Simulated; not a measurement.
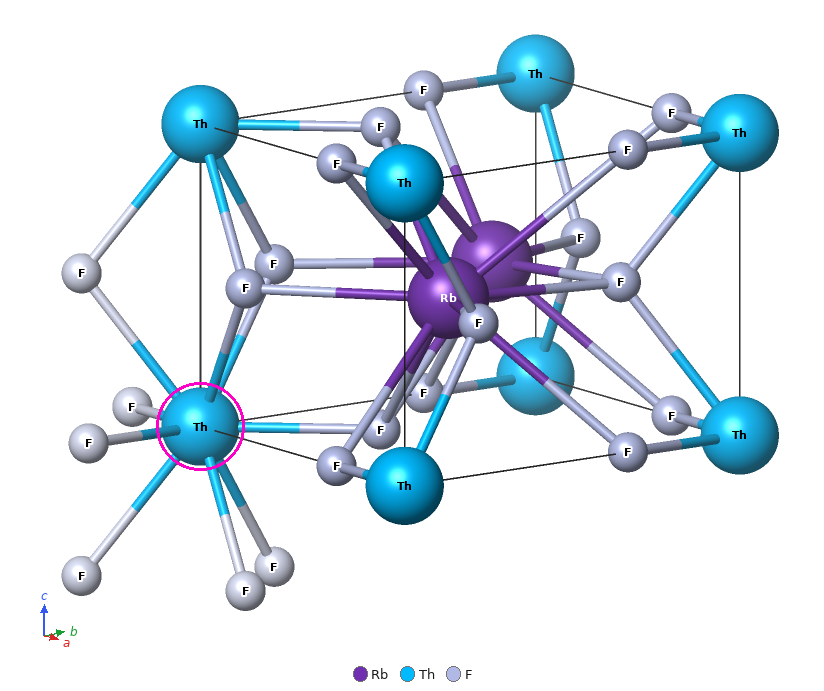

The figure gives a ball-and-stick picture of the atoms, viewed slightly off an axis. The conventional unit cell is outlined; an atom on or near a face, edge or corner is repeated at each equivalent position. The neighbours of the ringed atom that lie outside the box are added in fainter colours.

Sticks mark F–Rb up to 3.59 Å, F–Th up to 2.96 Å (cut-off distances).

Question: Find the formula by counting the atoms in the cell.

Answer: Rb2ThF6. The cell holds 2 Rb, 1 Th, 6 F, counting shared atoms by their share.

Question: Identify the circled atom and its coordination.

Answer: It is the only thorium atom in the cell, bonded to nine F.

Question: What lattice type does the structure have?

Answer: Primitive hexagonal.

Question: Give the space group.

Answer: P-62m (No. 189), with Rb on 2d, Th on 1a, F on 3g and F on 3f.

Question: What lies around Rb?

Answer: Each Rb has nine F.

Question: How do the bonded atoms link up through the crystal?

Answer: With all bonds counted the structure is a three-dimensional framework. Leaving out the bonds to Rb, what remains is ThF6 chains along [001].

Starting structure: a structure as deposited in the Crystallography Open Database. It was relaxed at fixed volume with DFT PBEsol, scalar-relativistic, plane waves, PAW.

Time and hardware: the PBEsol fixed-volume relaxation behind this (9 atoms in its input) needed 7.5 s on 8 threads of Arm Neoverse V1. Launch command: `dft run input.yaml --threads 8 --pin off --max-ram 12288MiB --backend cpu --events-out ev --progress --plain --runs-dir out`. The host was shared with other jobs. The program was a development build.
